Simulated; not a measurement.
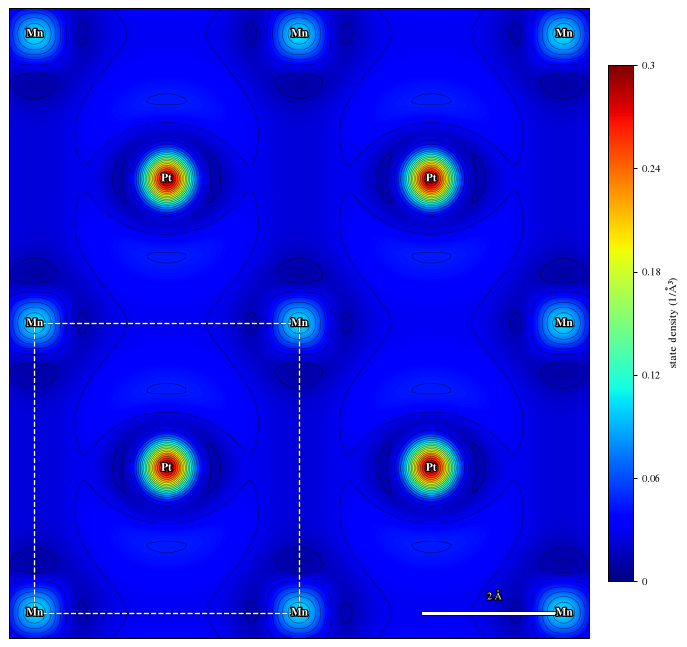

Figure 1: MnPt. Density of the Kohn–Sham states from −9.6 to −6.4 eV about the Fermi level (the lower third of the occupied valence band), scaled to one electron a cell: a map on the (110) plane of the conventional cell.

Space group P4/mmm; the calculation finds a residual pressure of about 4 GPa at this fixed cell; spin-polarised. Net moment 4.4 μB in the 2-atom cell of the calculation; other magnetic orders weren't tried. Spin-orbit coupling, left out here, splits and shifts the levels of such heavy elements, by tenths of an eV up to several eV. r2SCAN tends to overestimate the moments of metals.

Theory: DFT r2SCAN, scalar-relativistic, plane waves, PAW.

Core electrons are frozen (PAW), so the fields are smoothed inside the atomic spheres.

Q: What is the character of these states?

A: Löwdin projections on the PAW files' atomic orbitals give Pt 6s (50 %), Mn 4s (25 %) and Pt 5d (15 %).
- In space (atomic cells sized by Bader volumes) the density divides as Pt about 75 % and Mn about 25 %.
- Its net spin polarisation is +18 % (up less down).

Run time: 11 s on 2 threads of Intel(R) Xeon(R) Processor @ 2.70GHz, on a shared host, peak memory 0.6 GiB.
